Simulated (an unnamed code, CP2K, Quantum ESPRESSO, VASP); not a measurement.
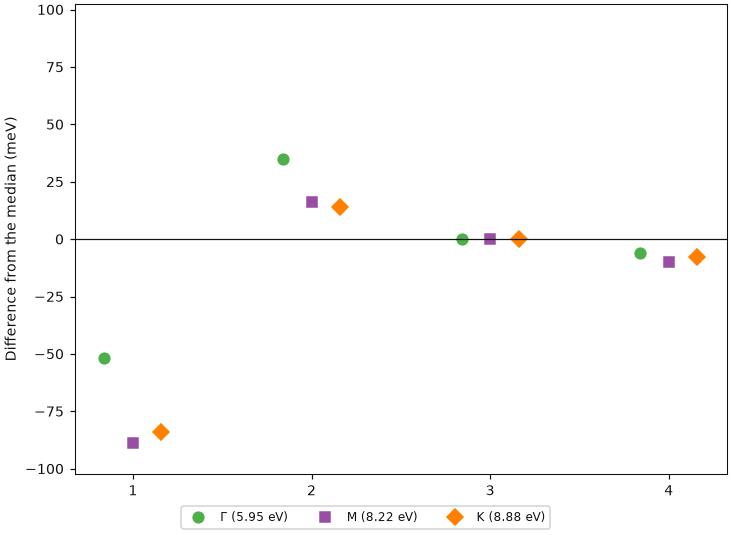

Lowest conduction level at each named k point, counted from the valence-band top at K, for SiO₂, space group P3_121 (No. 152), 9 atoms in the cell; a = 4.915 Å, c = 5.431 Å (hexagonal axes). Four programs ran PBE (no spin polarisation, no spin-orbit coupling) on the same cell and 6×6×5 k mesh. The plot shows each result less the median of the plane-wave runs, which the legend gives. The cell is at 6 GPa in VASP.

Q: The programs are the unnamed code, CP2K, Quantum ESPRESSO and VASP. Which number lies farthest out, and which program is it likely to be?

A: Number 1, off by −89 meV at M; it is CP2K (local basis). The numbers: 1 CP2K; 2 the unnamed code; 3 Quantum ESPRESSO; 4 VASP.

The plane-wave programs (VASP, the unnamed code and Quantum ESPRESSO) agree within 41 meV at these points. CP2K departs by up to −89 meV (at M).

```
         program         kind  valence electrons  Γ (eV)  M (eV)  K (eV)
            CP2K  local basis                 48   5.902   8.130   8.795
         unnamed  plane waves                 48   5.989   8.235   8.893
Quantum ESPRESSO  plane waves                 48   5.954   8.219   8.879
            VASP  plane waves                 48   5.948   8.209   8.871
```

Settings. POTENTIAL_UZH Si GTH-PBE-q4, O GTH-PBE-q6; TZVP-MOLOPT-PBE-GTH basis, Fermi-Dirac smearing of 0.05 eV (CP2K 2026.2). PseudoDojo standard (PBE files), 1143 eV cutoff, Fermi-Dirac smearing of 0.05 eV (unnamed code). SSSP 1.3 efficiency PBE, 748 eV cutoff, Fermi-Dirac smearing of 0.05 eV (Quantum ESPRESSO 7.5). VASP PAW PBE potentials, release 64 (Si, O), 520 eV cutoff, Fermi-Dirac smearing of 0.05 eV (VASP 6.6.1).

LDA, GGA and most meta-GGA functionals understate gaps. CP2K: the basis of atomic orbitals isn't converged, which shifts gaps and empty levels.

Run times:

- VASP: started by `mpirun -np 1 vasp_std > vasp.out`.
- unnamed code: 32 s of wall time on 4 threads of an Arm Neoverse V2, started by `dft run input.yaml --threads 4 --pin off --max-ram 11264MiB --backend cpu --events-out ev --progress --plain --runs-dir out`.
- CP2K: started by `OMP_NUM_THREADS=1 cp2k.psmp -i sio2_scf.inp -o sio2_scf.out`.

Each run was timed once on a shared host, so it is rough. A time includes anything else that the run computed. The unnamed code was a development build.
